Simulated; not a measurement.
System: Mg, space group Im-3m (No. 229).

The given structure:
```xyz
1
Lattice="-1.7728 1.7728 1.7728 1.7728 -1.7728 1.7728 1.7728 1.7728 -1.7728" Properties=species:S:1:pos:R:3 pbc="T T T"
Mg    0.0000    0.0000    0.0000
```

Calculation: all-electron LAPW DFT, no spin polarisation; energies at scaled volumes of the given cell, shape and fractions fixed, counted from the fit's minimum, third-order Birch-Murnaghan fit. Level: PBE.

k mesh 11×11×11; occupations Fermi–Dirac; smearing width 0.05 eV; potentials all electron LAPW, scalar relativistic; program settings basis error eV/atom 0.0005.

Predict the energy and pressure against volume. The volume takes the values 20.95, 21.39, 21.84, 22.29, 22.73, 23.18, 23.62 Å³/atom.

A third-order Birch–Murnaghan fit gives V0 = 22.83 Å³/atom, B0 = 36.1 GPa and B′ = 3.9. The energy is 20.12 meV/atom at volume 20.95 Å³/atom and 2.93 meV/atom at 23.62 Å³/atom; the lowest computed point is at volume 22.73 Å³/atom (0.05 meV/atom). The pressure falls from 3.68 GPa at volume 20.95 Å³/atom to −1.15 GPa at 23.62 Å³/atom, and changes sign near 22.83 Å³/atom.

| volume (Å³/atom) | energy (meV/atom) | pressure (GPa) |
| --- | --- | --- |
| 20.95 | 20.12 | 3.68 |
| 21.39 | 11.32 | 2.67 |
| 21.84 | 5.20 | 1.75 |
| 22.29 | 1.51 | 0.91 |
| 22.73 | 0.05 | 0.16 |
| 23.18 | 0.59 | −0.53 |
| 23.62 | 2.93 | −1.15 |

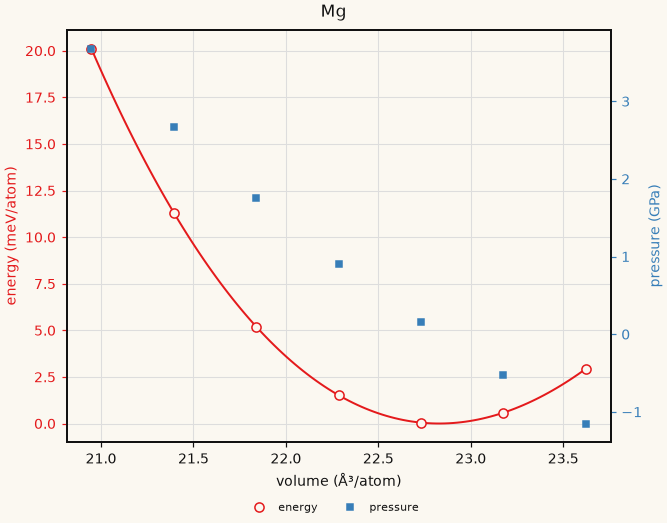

The PBE equation of state behind this needed 12 s of wall time on one thread of Arm Neoverse V1. The host was shared, and the program was a development build.
